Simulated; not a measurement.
Run report: Li₂EuGeS₄, geometry relaxation (part 1 of 2)

Li₂EuGeS₄ (I-42m, 8 atoms in the cell), computed with DFT PBEsol+U, scalar-relativistic, plane waves, PAW, Ueff = 6 eV on Eu f, spin-polarised.

The structure derives from an entry of the Crystallography Open Database. Figures and captions count atoms from 1; the log counts them from 0 in places.

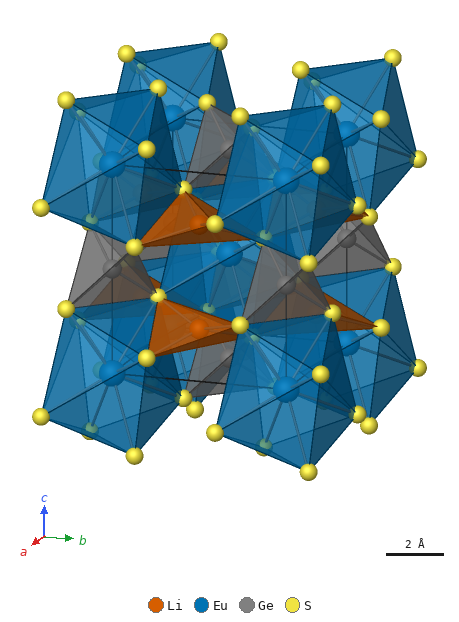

*The starting structure (polyhedral view of the cell 2 times as large as that of the calculation, set on its symmetry axes, seen slightly off an axis; polyhedra are completed across the faces of the cell). An atom can appear more than once, as a periodic image.*

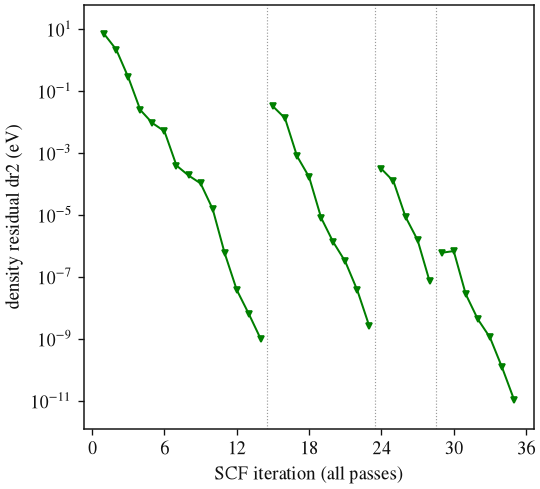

*Convergence of the self-consistent field: density residual dr2 against the SCF iteration. The dotted lines part the SCF passes of the relaxation: geometry steps, rejected trials and re-solves on a re-selected basis.*

The passes take 14, 9, 5 and 7 iterations.

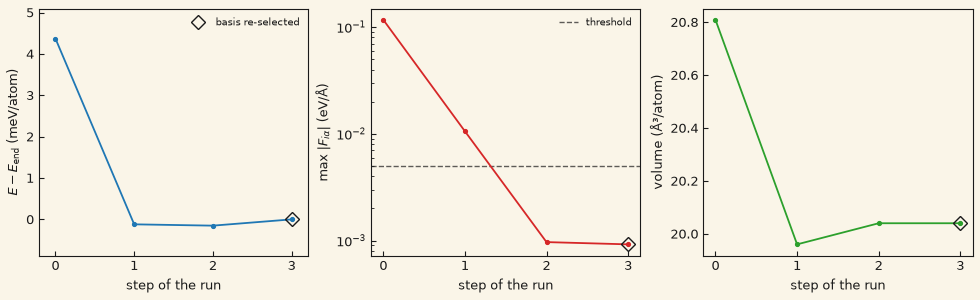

*Progress of the relaxation, step by step (the first geometry is step 0 here and step 1 in the log).*

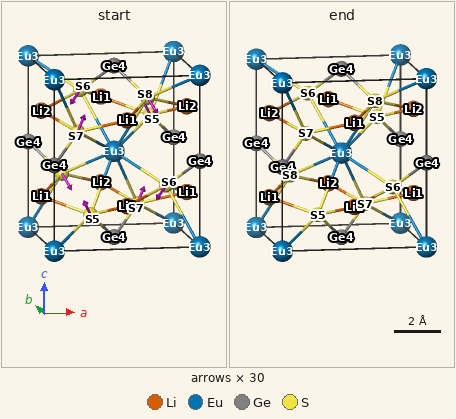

*Before (left) and after (right) the relaxation, at one scale (ball-and-stick view of the cell 2 times as large as that of the calculation, set on its symmetry axes, seen slightly off an axis). The pink arrows give the displacements (without the part carried along by the change of the cell), magnified 30 times.*

Over 2 geometry steps the energy falls by 4.5 meV per atom. The largest force component goes from 0.12 to 0.00092 eV/Å. Pressure: −1.29 GPa at the start and −0.01 GPa at the end. The largest moves relative to the cell, 0.031 Å, are those of S5, S6, S7 and S8. Li and Ge and Eu stay in place. Cell: a = b 6.566 → 6.505 Å (−0.9 %), c 7.722 → 7.578 Å (−1.9 %). Volume −3.7 %. Among the contacts that change: Eu3–S5 3.174 → 3.116 Å, Li1–S5 2.466 → 2.431 Å. The space group stays I-42m (No. 121). A last SCF at the same geometry on a re-selected plane-wave basis shifts the energy by +0.2 meV per atom. (Atoms are counted from 1 in the order of the input.)

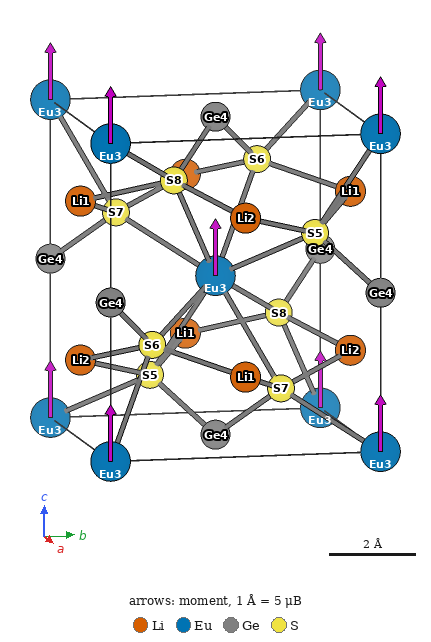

*Magnetic moments of the sites as pink arrows (ball-and-stick view of the cell 2 times as large as that of the calculation, set on its symmetry axes, seen slightly off an axis; atoms are numbered from 1 in the order of the input); small moments hardly show. The run is collinear, so the axis drawn is arbitrary.*

Site moments: Eu3 (6.88 μB). They are counted near the atoms and needn't add up to the moment of the cell.

The input and output of the run follow.

The input
```yaml
crystal:
  lattice:
    - [-3.28322193, 3.28322193, 3.86078445]
    - [3.28322193, -3.28322193, 3.86078445]
    - [3.28322193, 3.28322193, -3.86078445]
  atoms:
    - { symbol: Li, position: [0.75, 0.25, 0.5] }
    - { symbol: Li, position: [0.25, 0.75, 0.5] }
    - { symbol: Eu, position: [0.0, 0.0, 0.0], spin: 7.58 }
    - { symbol: Ge, position: [0.5, 0.5, 0.0] }
    - { symbol: S, position: [0.46722, 0.46722, 0.60724] }
    - { symbol: S, position: [0.53278, 0.14002, 0.0] }
    - { symbol: S, position: [0.85998, 0.85998, 0.39276] }
    - { symbol: S, position: [0.14002, 0.53278, 0.0] }
basis:
  ecutwfc: 420
kpoints:
  mp_grid: { grid: [6, 6, 6] }
hamiltonian:
  xc: pbesol
  hubbard: { sites: [{ species: Eu, l: f, u_eff: 6.0 }] }
scf:
  occupations: { method: gaussian, width: 0.02 }
  lower_state_search: "off"
output:
  forces: true
  stress: true
  eigenvalues: true
  populations: true
  hubbard: { sites: [{ species: Eu, l: f }] }
magnetization:
  spin_polarized: true
relax:
  adjacent_minimum: "off"
  f_tol: 0.005
  max_steps: 80
  cell: { stress_tol: 0.05 }
```

Launched with:
```bash
dft run input.yaml --threads 8 --pin off --max-ram 14336MiB --backend cpu --events-out ev --progress --plain --runs-dir out
```

Output
```
Li: projections on atomic orbitals take those of the free atom 1s2 2s1, of charge +0.00 (hamiltonian.pseudopotentials.projection_atoms); the dataset's partial waves leave at most 8.9e-11 of an orbital's norm unspanned inside its sphere
Eu: projections on atomic orbitals take those of the free atom [Kr 4d10] 4f7 5s2 5p6 5d0 6s2, of charge +0.00 (hamiltonian.pseudopotentials.projection_atoms); the dataset's partial waves leave at most 1.0e-3 of an orbital's norm unspanned inside its sphere
Ge: projections on atomic orbitals take those of the free atom [Ar] 3d10 4s2 4p2, of charge +0.00 (hamiltonian.pseudopotentials.projection_atoms); the dataset's partial waves leave at most 1.2e-6 of an orbital's norm unspanned inside its sphere
S: projections on atomic orbitals take those of the free atom [Ne] 3s2 3p4, of charge +0.00 (hamiltonian.pseudopotentials.projection_atoms); the dataset's partial waves leave at most 1.6e-7 of an orbital's norm unspanned inside its sphere
Engine: dft, aarch64-unknown-linux-gnu
Pseudopotentials: kind: paw
Pseudopotential: Li, paw, valence charge 3, recommended cutoff 420 eV (normal), Li.paw
Pseudopotential: Eu, paw, valence charge 17, recommended cutoff 420 eV (normal), Eu.paw
Pseudopotential: Ge, paw, valence charge 14, recommended cutoff 420 eV (normal), Ge.paw
Pseudopotential: S, paw, valence charge 6, recommended cutoff 420 eV (normal), S.paw
Functional definition: PBEsol
  exchange = pbesol_x
  correlation = pbesol_c
Crystal: 8 atoms, lattice volume = 166.470 Å³
Basis set: ecut = 420 eV, 3237 PW (Γ), exchange–correlation on 90×90×90 points (8 copies of the dense FFT grid, shifted against one another)
Bands: 43, of which v1, the nominal top of the filled ones, is band 31 counted from 1 (30 counted from 0)
Symmetry: 8 space group operations
Space group: I-42m (ITA 121), of the structure as read, at distance tolerance 5.5e-5 Å
Magnetic group: BNS 121.327 (UNI 987), of the structure as read, at distance tolerance 5.5e-5 Å
k-points: 30 of 216 (time reversal used)
Non-local potential: Li, projectors of the file, l = 0: 3, l = 1: 2, l = 2: 1
Non-local potential: Eu, projectors of the file, l = 0: 3, l = 1: 2, l = 2: 2, l = 3: 3
Non-local potential: Ge, projectors of the file, l = 0: 2, l = 1: 2, l = 2: 3, l = 3: 1
Non-local potential: S, projectors of the file, l = 0: 2, l = 1: 2, l = 2: 2
PAW form: soft (Blöchl's): semilocal exchange-correlation on the pseudo side does not see the compensation charge
PAW frozen core: Eu, regenerated for the run's functional, and the local potential with it (the file was generated under x = pbe(κ = 0.804, μ = 0.2195149727645171), c = pbe(β = 0.06672455060314922))
PAW frozen core: Ge, regenerated for the run's functional, and the local potential with it (the file was generated under x = pbe(κ = 0.804, μ = 0.2195149727645171), c = pbe(β = 0.06672455060314922))
PAW frozen core: S, regenerated for the run's functional, and the local potential with it (the file was generated under x = pbe(κ = 0.804, μ = 0.2195149727645171), c = pbe(β = 0.06672455060314922))
PAW one-centre angular grid: Li, 110 points (default); XC on 64 Gauss nodes
PAW one-centre angular grid: Eu, 590 points (default); XC on 64 Gauss nodes
PAW one-centre angular grid: Ge, 590 points (default); XC on 64 Gauss nodes
PAW one-centre angular grid: S, 110 points (default); XC on 64 Gauss nodes
Initial density: superposition of atomic densities (chi_scale 0.1, normalization cell, long waves kept (reshape's long-wave potential 0.01 eV rms))
Starting moments: Σ|m| = 7.58 μB on 1 of 8 sites
Initial wavefunctions: pseudopotential atomic-orbital guess
Functional: x = pbesol(κ = 0.804, μ = 0.12345679012345678), c = pbesol(β = 0.046)
SCF iter   1: F=—  HF=-16873.145628 eV  |F-HF|=—  |Δ(HF+E_count)|=         —  Δρ=1.61e-1 (↑1.61e-1 ↓1.11e-1)  dr2=6.76e0  dr2_m=2.75e1  M=7.000 μB ∫|m|=7.479 μB  β_m=1.00  ethr=3.10e-3  ⟨swp⟩=7.7  Hψ=11597  notcnv=0
preconditioner: auto → Resta (q_TF=auto, 2.308 Å⁻¹)  ε∞=4.4  [insulator: Δε(μ)=1.840 eV  Ē_g=10.127 eV  σ=0.020 eV  W_gap=1.00  n_scr=42 (ndim 8)  ℏωp=18.7 eV  f_vac=0.000  D(μ)=0.00/eV (n_scr^D=0)  ε∞_Penn≈4.4]
spin=Collinear: Resta preconditioning applied to the charge; magnetization (m = ρ↑ − ρ↓) channel mixes plain (no charge-response kernel on spin).
SCF iter   2: F=—  HF=-16866.571295 eV  |F-HF|=—  |Δ(HF+E_count)|=    6.57e0  Δρ=3.63e-2 (↑3.63e-2 ↓1.61e-2)  dr2=2.14e0  dr2_m=7.15e-1  M=7.000 μB ∫|m|=7.238 μB  β_m=1.00  ethr=3.10e-3  ⟨swp⟩=3.3  Hψ=6426  notcnv=0  defer=309
SCF iter   3: F=—  HF=-16868.264541 eV  |F-HF|=—  |Δ(HF+E_count)|=    1.69e0  Δρ=7.11e-3 (↑7.11e-3 ↓5.75e-3)  dr2=2.72e-1  dr2_m=4.43e-3  M=7.000 μB ∫|m|=7.164 μB  β_m=1.00  ethr=3.10e-3  ⟨swp⟩=4.3  Hψ=5498  notcnv=0  defer=302
SCF iter   4: F=—  HF=-16870.653548 eV  |F-HF|=—  |Δ(HF+E_count)|=    2.39e0  Δρ=2.62e-3 (↑2.62e-3 ↓1.94e-3)  dr2=2.39e-2  dr2_m=2.82e-3  M=7.000 μB ∫|m|=7.150 μB  β_m=0.30  ethr=4.46e-4  ⟨swp⟩=3.7  Hψ=5713  notcnv=0  defer=254
SCF iter   5: F=—  HF=-16872.213040 eV  |F-HF|=—  |Δ(HF+E_count)|=    1.56e0  Δρ=2.57e-3 (↑2.15e-3 ↓2.57e-3)  dr2=9.04e-3  dr2_m=5.96e-3  M=7.000 μB ∫|m|=7.143 μB  β_m=0.30  ethr=3.93e-5  ⟨swp⟩=2.6  Hψ=4801  notcnv=0  defer=254
Mixer restart at iter 5: flushing history
spin-set hold released at iteration 5 (site moments contracting): the magnetisation degrees of freedom join the quasi-Newton model from the next iteration; the mixer history was flushed
SCF iter   6: F=—  HF=-16872.799232 eV  |F-HF|=—  |Δ(HF+E_count)|=   5.86e-1  Δρ=2.59e-3 (↑2.32e-3 ↓2.59e-3)  dr2=4.94e-3  dr2_m=7.79e-3  M=7.000 μB ∫|m|=7.139 μB  β_m=0.62  ethr=1.48e-5  ⟨swp⟩=2.5  Hψ=4710  notcnv=0  defer=254
SCF iter   7: F=—  HF=-16873.366345 eV  |F-HF|=—  |Δ(HF+E_count)|=   5.67e-1  Δρ=9.85e-4 (↑9.85e-4 ↓8.65e-4)  dr2=3.85e-4  dr2_m=1.25e-3  M=7.000 μB ∫|m|=7.134 μB  β_m=0.76  ethr=8.10e-6  ⟨swp⟩=3.0  Hψ=6560  notcnv=0  defer=254
SCF iter   8: F=—  HF=-16873.368397 eV  |F-HF|=—  |Δ(HF+E_count)|=   2.05e-3  Δρ=4.53e-4 (↑4.53e-4 ↓1.91e-4)  dr2=1.84e-4  dr2_m=1.44e-4  M=7.000 μB ∫|m|=7.135 μB  β_m=0.78  ethr=6.31e-7  ⟨swp⟩=2.0  Hψ=4331  notcnv=0  defer=254
SCF iter   9: F=—  HF=-16873.368457 eV  |F-HF|=—  |Δ(HF+E_count)|=   5.99e-5  Δρ=1.93e-4 (↑1.93e-4 ↓8.25e-5)  dr2=1.02e-4  dr2_m=7.06e-6  M=7.000 μB ∫|m|=7.136 μB  β_m=0.61  ethr=3.01e-7  ⟨swp⟩=2.0  Hψ=4344  notcnv=0  defer=254
SCF iter  10: F=—  HF=-16873.368425 eV  |F-HF|=—  |Δ(HF+E_count)|=   3.23e-5  Δρ=5.24e-5 (↑5.24e-5 ↓3.52e-5)  dr2=1.53e-5  dr2_m=3.16e-7  M=7.000 μB ∫|m|=7.136 μB  β_m=0.81  ethr=1.68e-7  ⟨swp⟩=2.0  Hψ=3429  notcnv=0  defer=254
SCF iter  11: F=—  HF=-16873.368512 eV  |F-HF|=—  |Δ(HF+E_count)|=   8.73e-5  Δρ=7.84e-6 (↑7.84e-6 ↓5.92e-6)  dr2=5.68e-7  dr2_m=1.12e-8  M=7.000 μB ∫|m|=7.136 μB  β_m=0.90  ethr=2.50e-8  ⟨swp⟩=2.2  Hψ=3833  notcnv=0  defer=254
iter 12 did not close the SCF: its close was put off until two iterations running show no level that it waits for move by more than its bar (scf_convergence_deferred on its scf_iter line)
SCF iter  12: F=-16873.368513 eV  HF=-16873.368513 eV  |F-HF|=3.58e-8  |Δ(HF+E_count)|=   4.06e-7  Δρ=2.88e-6 (↑2.88e-6 ↓2.19e-6)  dr2=3.72e-8  dr2_m=2.99e-9  M=7.000 μB ∫|m|=7.136 μB  β_m=0.83  ethr=1.64e-10  ⟨swp⟩=15.9  Hψ=16027  notcnv=0
iter 13 did not close the SCF: its close was put off until two iterations running show no level that it waits for move by more than its bar (scf_convergence_deferred on its scf_iter line)
SCF iter  13: F=-16873.368513 eV  HF=-16873.368513 eV  |F-HF|=8.61e-9  |Δ(HF+E_count)|=  3.38e-10  Δρ=1.22e-6 (↑1.22e-6 ↓8.45e-7)  dr2=6.27e-9  dr2_m=4.40e-10  M=7.000 μB ∫|m|=7.136 μB  β_m=0.72  ethr=6.10e-11  ⟨swp⟩=2.3  Hψ=8039  notcnv=0
SCF iter  14: F=-16873.368513 eV  HF=-16873.368513 eV  |F-HF|=3.46e-10  |Δ(HF+E_count)|=   2.34e-9  Δρ=2.98e-7 (↑2.92e-7 ↓2.98e-7)  dr2=9.51e-10  dr2_m=7.70e-12  M=7.000 μB ∫|m|=7.136 μB  ethr=1.03e-11  ⟨swp⟩=1.7  Hψ=7160  notcnv=0
SCF 1 converged in 14 iterations: F = -16873.368513 eV  dr2 = 9.51e-10
  greatest PAW one-centre occupation: 1.000 electrons in one spin orbital (limit 2), on the Eu atom at site 2 (counted from 0), in its partial waves of l = 0
relax step   1: F+E_penalty+E_count = -16873.36851281 eV  Δ(F+E_penalty+E_count) = +0.000e0 eV  max|allowed force component| = 1.170e-1 eV/Å  Δτ_max = 0.0000 Å  P = -1.294 GPa  Ω = 166.470 Å³  (14 SCF iters, dr2 threshold 1.00e-7 eV, accepted)
Crystal: 8 atoms, lattice volume = 159.681 Å³
Basis set: ecut = 420 eV, 3125 PW (Γ), exchange–correlation on 90×90×90 points (8 copies of the dense FFT grid, shifted against one another)
Initial density: handed on by an earlier stage of this run
Starting moments: Σ|m| = 7.58 μB on 1 of 8 sites; this step starts from the density that it was given
Initial wavefunctions: those handed on with the density
iter 1 solved again at ethr=5.17e-5 eV; its pass at ethr=3.10e-3 eV (dr2=3.15e-2 eV) is discarded
SCF iter   1: F=—  HF=-16873.403253 eV  |F-HF|=—  |Δ(HF+E_count)|=         —  Δρ=4.62e-3 (↑4.62e-3 ↓3.35e-3)  dr2=3.14e-2  dr2_m=2.05e-2  M=7.000 μB ∫|m|=7.147 μB  β_m=0.30  ethr=5.17e-5  ⟨swp⟩=3.2  Hψ=14938  notcnv=0
preconditioner: auto → Resta (q_TF=auto, 2.324 Å⁻¹)  ε∞=3.9  [insulator: Δε(μ)=1.806 eV  Ē_g=11.570 eV  σ=0.020 eV  W_gap=1.00  n_scr=42 (ndim 8)  ℏωp=19.7 eV  f_vac=0.009  D(μ)=0.00/eV (n_scr^D=0)  ε∞_Penn≈3.9]
spin=Collinear: Resta preconditioning applied to the charge; magnetization (m = ρ↑ − ρ↓) channel mixes plain (no charge-response kernel on spin).
SCF iter   2: F=—  HF=-16873.402428 eV  |F-HF|=—  |Δ(HF+E_count)|=   8.25e-4  Δρ=2.95e-3 (↑2.95e-3 ↓2.50e-3)  dr2=1.30e-2  dr2_m=9.52e-3  M=7.000 μB ∫|m|=7.144 μB  β_m=0.58  ethr=5.15e-5  ⟨swp⟩=3.9  Hψ=4323  notcnv=0
SCF iter   3: F=—  HF=-16873.404351 eV  |F-HF|=—  |Δ(HF+E_count)|=   1.92e-3  Δρ=7.82e-4 (↑7.82e-4 ↓4.84e-4)  dr2=7.75e-4  dr2_m=5.09e-4  M=7.000 μB ∫|m|=7.137 μB  β_m=0.54  ethr=2.13e-5  ⟨swp⟩=3.9  Hψ=5911  notcnv=0
SCF iter   4: F=—  HF=-16873.404404 eV  |F-HF|=—  |Δ(HF+E_count)|=   5.32e-5  Δρ=2.00e-4 (↑1.42e-4 ↓2.00e-4)  dr2=1.65e-4  dr2_m=1.26e-5  M=7.000 μB ∫|m|=7.135 μB  β_m=0.76  ethr=1.27e-6  ⟨swp⟩=2.9  Hψ=4789  notcnv=0  defer=1
SCF iter   5: F=—  HF=-16873.404432 eV  |F-HF|=—  |Δ(HF+E_count)|=   2.82e-5  Δρ=3.48e-5 (↑3.48e-5 ↓2.81e-5)  dr2=7.92e-6  dr2_m=2.46e-7  M=7.000 μB ∫|m|=7.134 μB  β_m=0.80  ethr=2.71e-7  ⟨swp⟩=2.3  Hψ=4509  notcnv=0  defer=1
SCF iter   6: F=—  HF=-16873.404435 eV  |F-HF|=—  |Δ(HF+E_count)|=   2.36e-6  Δρ=1.42e-5 (↑1.33e-5 ↓1.42e-5)  dr2=1.31e-6  dr2_m=3.96e-8  M=7.000 μB ∫|m|=7.134 μB  β_m=0.79  ethr=1.30e-8  ⟨swp⟩=2.0  Hψ=4152  notcnv=0  defer=1
iter 7 did not close the SCF: its close was put off until two iterations running show no level that it waits for move by more than its bar (scf_convergence_deferred on its scf_iter line)
SCF iter   7: F=-16873.404435 eV  HF=-16873.404435 eV  |F-HF|=2.48e-8  |Δ(HF+E_count)|=   2.42e-7  Δρ=6.69e-6 (↑6.14e-6 ↓6.69e-6)  dr2=3.08e-7  dr2_m=1.36e-8  M=7.000 μB ∫|m|=7.134 μB  β_m=0.82  ethr=1.31e-9  ⟨swp⟩=8.5  Hψ=11687  notcnv=0
iter 8 did not close the SCF: its close was put off until two iterations running show no level that it waits for move by more than its bar (scf_convergence_deferred on its scf_iter line)
SCF iter   8: F=-16873.404435 eV  HF=-16873.404435 eV  |F-HF|=1.37e-8  |Δ(HF+E_count)|=   1.16e-7  Δρ=2.60e-6 (↑2.60e-6 ↓1.91e-6)  dr2=3.63e-8  dr2_m=2.19e-9  M=7.000 μB ∫|m|=7.134 μB  β_m=0.91  ethr=5.05e-10  ⟨swp⟩=2.1  Hψ=8261  notcnv=0
SCF iter   9: F=-16873.404435 eV  HF=-16873.404435 eV  |F-HF|=9.02e-10  |Δ(HF+E_count)|=   2.47e-8  Δρ=6.02e-7 (↑6.02e-7 ↓4.01e-7)  dr2=2.49e-9  dr2_m=1.02e-10  M=7.000 μB ∫|m|=7.134 μB  ethr=5.96e-11  ⟨swp⟩=1.8  Hψ=7490  notcnv=0
SCF 2 converged in 9 iterations: F = -16873.404435 eV  dr2 = 2.49e-9
relax step   2: F+E_penalty+E_count = -16873.40443503 eV  Δ(F+E_penalty+E_count) = -3.592e-2 eV  max|allowed force component| = 1.058e-2 eV/Å  Δτ_max = 0.0341 Å  P = +0.145 GPa  Ω = 159.681 Å³  energy of the carried Pulay correction = +1.360e-3 eV  (9 SCF iters, dr2 threshold 8.00e-7 eV, accepted)
```

Cost: the PBEsol+U cell relaxation behind this (8 atoms in its input) needed 36 s (wall time) on 8 threads of Arm Neoverse V1, with a peak memory of 1 GiB. The host was shared, and the program was a development build.
